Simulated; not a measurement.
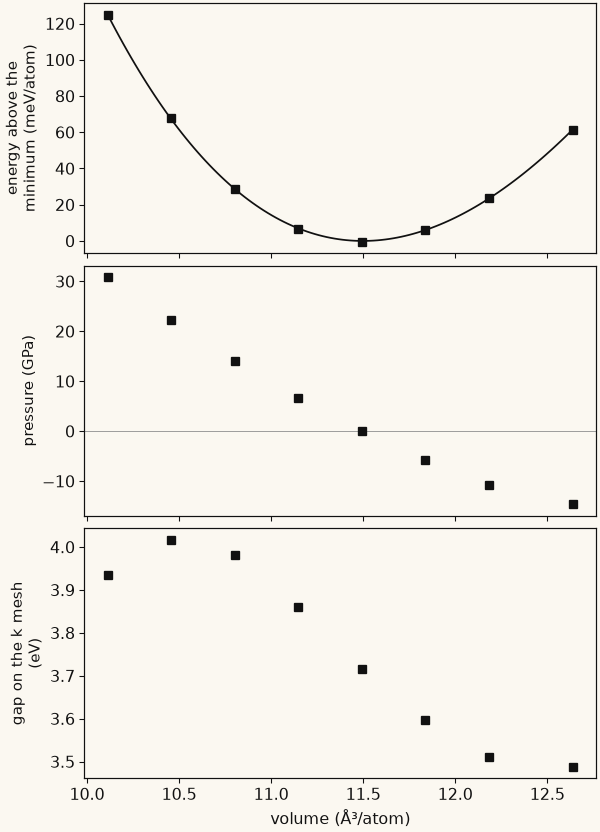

How it was computed, with an electronic-structure code: third-order Birch-Murnaghan fit to density functional energies at scaled volumes of the given relaxed cell, shape and atoms relaxed at each volume (as far as symmetry leaves them free); energies count from the fitted minimum; plane waves with PAW datasets, Γ-centred k mesh. Level: PBE, no spin polarisation.

| setting | value |
| --- | --- |
| wave cutoff | 420 eV |
| k mesh | 6×4×4 |
| occupations | Gaussian |
| smearing width | 0.02 eV |

Cell as given: a = 5.131 Å, b = 10.147 Å, c = 5.297 Å, α = 90.00°, β = 90.00°, γ = 90.00°; 24 atoms.

**Figure.** Energy above the minimum, pressure and gap on the k mesh against volume for ZrO₂, space group Pbca (No. 61).

A third-order Birch–Murnaghan fit gives V0 = 11.50 Å³/atom, B0 = 200 GPa and B′ = 3.3. The energy above the minimum is 124.7 meV/atom at volume 10.112 Å³/atom and 61.5 meV/atom at 12.640 Å³/atom; the lowest computed point is at volume 11.491 Å³/atom (−0.4 meV/atom). The pressure falls from 30.85 GPa at volume 10.112 Å³/atom to −14.62 GPa at 12.640 Å³/atom, and changes sign near 11.49 Å³/atom. The gap on the k mesh stays open and runs from 3.935 eV at volume 10.112 Å³/atom to 3.488 eV at 12.640 Å³/atom, with its largest value, 4.017 eV, at 10.457 Å³/atom.

Wall time of the runs with 24 atoms in the input, where recorded: PBE fixed-volume relaxation (7 runs), 2.9 to 4.6 min each; PBE cell relaxation, 5.8 min. They ran on 4 threads of Intel Xeon at 2.7 GHz. Each time covers all that its run computed. The hosts were shared with other jobs. The program was a development build.
